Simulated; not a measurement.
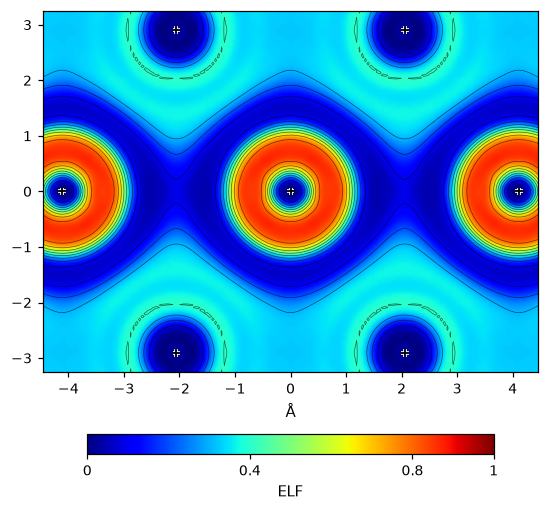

The ELF on a plane through atoms (crosses mark nuclei in the plane).

Level of theory: DFT PBE, scalar-relativistic, plane waves, PAW.

Candidates:
A. SrTl, a = 4.11 Å, b = 4.11 Å, c = 4.11 Å, α = 90.00°, β = 90.00°, γ = 90.00°. Space group Pm-3m; computed without spin polarisation.
B. LaSe, a = 6.11 Å, b = 6.11 Å, c = 6.11 Å, α = 90.00°, β = 90.00°, γ = 90.00°. Space group Fm-3m; computed without spin polarisation.

Q: Which candidate gave the map?

A: Candidate A: SrTl on the (101̄) plane of the conventional cell, which holds Sr and Tl. Sr–Tl (3.56 Å): the ELF is about 0.20 at the midpoint and 0.05 at its lowest between the atoms: no localised pair shows between them.

Cost: two timed runs behind this (inputs of 2 atoms) took 24 s of wall time each, on one thread of AMD EPYC 7R43 (Zen 3) or Arm Neoverse V1. The hosts were shared with other jobs. The program was a development build.
